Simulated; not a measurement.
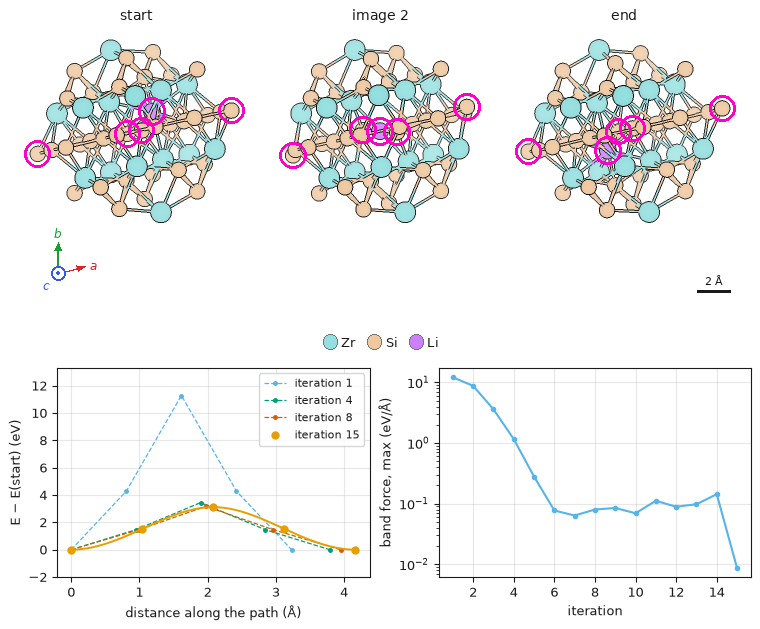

A search for the minimum-energy path of a defect cell of composition LiZr8Si16 (25 atoms in the cell) by the nudged elastic band. Images are numbered from 0 (start) to 4 (end). The plot follows the band through its iterations. The picture is a ball-and-stick view of the atoms within 5.8 Å of the middle of the path, seen along the c axis. The atoms that move most are ringed. Bonds to atoms that aren't drawn are left out.

Level of theory: DFT PBE, scalar-relativistic, plane waves, PAW. Run with plane-wave cutoff 420 eV; k-point mesh 4 × 3 × 4; Gaussian smearing 0.1 eV; 3 movable images; climbing image.

### Did the band converge, and can the barrier be trusted?

The run is converged, with reservations. The band converged in 15 iterations. The largest component of the band force went from 12 to 0.0087 eV/Å. The climbing image converged on the top of the path. Its curvatures weren't checked. The first iteration put the highest image at 11.29 eV. The barrier is about 3.12 eV in both directions, with image 2 at the top; the ends have the same energy.

Limits of the set-up: the periodic images lie only 7.4 Å apart, so the values are limited by the cell's size.

The run took 24 min on 4 threads of Intel(R) Xeon(R) Processor @ 2.70GHz, on a shared host, peak memory 3.9 GiB.
